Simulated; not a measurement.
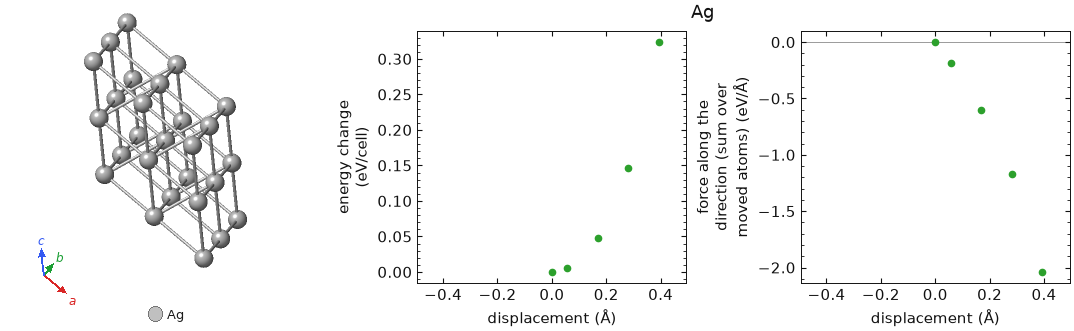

The plot gives the computed energy change and force along the direction (sum over moved atoms) against displacement for Ag, space group Im-3m (No. 229). The cell is drawn beside the plot.

Starting cell:
```yaml
crystal:
  lattice:
    - [-3.31131, -3.31131, 3.31131]
    - [-3.31131, 3.31131, -3.31131]
    - [3.31131, -3.31131, -3.31131]
  atoms:
    - { symbol: Ag, position: [0.50000, 0.50000, 0.50000] }
    - { symbol: Ag, position: [0.00000, 0.50000, 0.50000] }
    - { symbol: Ag, position: [0.50000, 0.00000, 0.50000] }
    - { symbol: Ag, position: [0.00000, 0.00000, 0.50000] }
    - { symbol: Ag, position: [0.50000, 0.50000, 0.00000] }
    - { symbol: Ag, position: [0.00000, 0.50000, 0.00000] }
    - { symbol: Ag, position: [0.50000, 0.00000, 0.00000] }
    - { symbol: Ag, position: [0.00000, 0.00000, 0.00000] }
```

How it was computed, with an electronic-structure code: one atom of a crystal moved along a line, all else fixed, by plane-wave density functional theory with PAW datasets, free energies less that of the undisturbed cell; scalar-relativistic. Level: LDA, no spin polarisation.

```
       setting                                             value
   wave cutoff                                            420 eV
        k mesh                                          10×10×10
   occupations                                          Gaussian
smearing width                                           0.15 eV
       k shift                            (0, 0, 0) (mesh steps)
         start                                          as given
    moved atom                                                 1
     direction  (0.5774, 0.5774, 0.5774) (Cartesian unit vector)
```

The points at displacement −0.3375, −0.1125, 0.225 and 0.45 follow from computed ones by symmetry.

The points at displacement −0.4500 Å, −0.3375 Å, −0.2250 Å, −0.1125 Å, 0.1125 Å, 0.2250 Å, 0.3375 Å and 0.4500 Å are left out of the plot. What values does the calculation give there?

```
displacement (Å)  energy change (eV/cell)  force along the direction (sum over moved atoms) (eV/Å)
         -0.4500                   0.4545                                                     2.64
         -0.3375                   0.2228                                                     1.56
         -0.2250                   0.0894                                                     0.86
         -0.1125                   0.0210                                                     0.38
          0.1125                   0.0210                                                    -0.38
          0.2250                   0.0894                                                    -0.86
          0.3375                   0.2228                                                    -1.56
          0.4500                   0.4545                                                    -2.64
```

Limits of the calculation: reference crystal is not relaxed.

Timing: 9 of the runs behind this (LDA single point; inputs of 8 atoms) took 20 to 91 s of wall time each (median 64 s), on 2 threads of AMD EPYC 7R43 (Zen 3). Launch command: `dft run input.yaml --threads 2 --pin off --max-ram 5120MiB --backend cpu --events-out ev --progress --plain --runs-dir out`. The hosts were shared, and the program was a development build.
